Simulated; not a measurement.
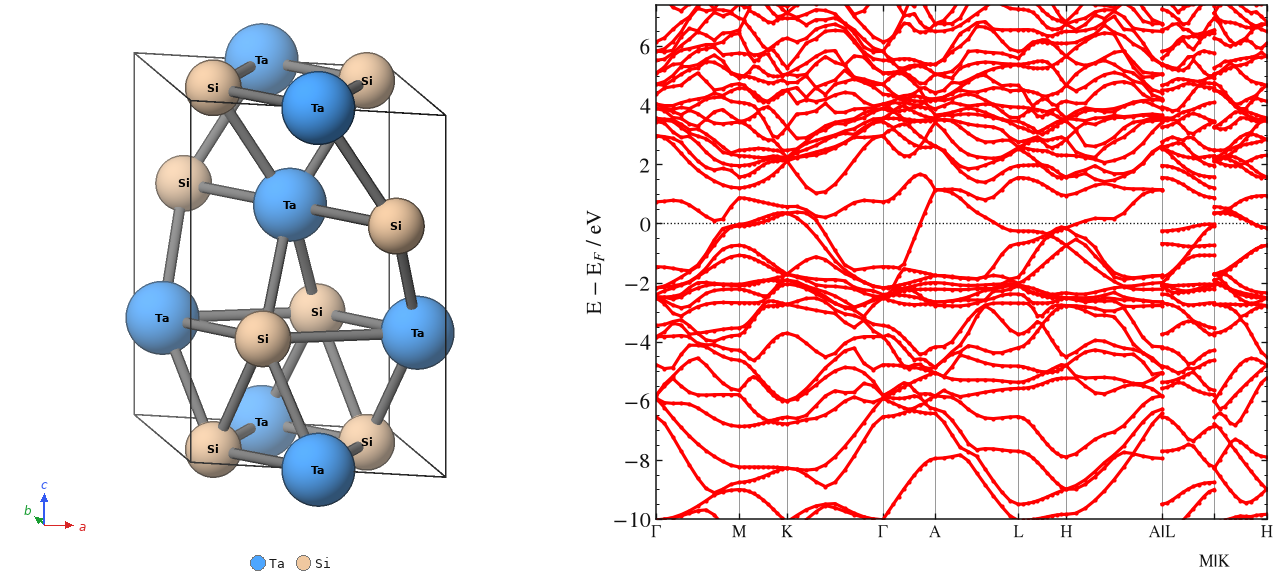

Describe the figure.

Band structure of TaSi2, space group P6_422 (No. 181), 9 atoms in the cell (a = 4.784 Å, c = 6.570 Å (hexagonal axes)), beside the structure. Level of theory: PBEsol, built-in PAW, no spin polarisation, no spin-orbit coupling, 7×7×4 k mesh, 420 eV cutoff, Fermi-Dirac smearing of 0.05 eV. Energies are counted from the Fermi level.

A metal: 2 bands cross the Fermi level along this path. At L the nearest levels lie 0.26 eV below and 1.55 eV above the Fermi level.

Spin-orbit coupling is left out, which matters for Ta. The PAW data sets were made with another functional. Bands are joined in order of energy, so crossings between the computed points show as kinks or gaps.

Run time: the PBEsol band structure behind this (9 atoms in its input) needed 5.6 s of wall time on 4 threads of AMD EPYC 9R45 (Zen 5), with a peak memory of 0.78 GiB. The host was shared, and the program was a development build.
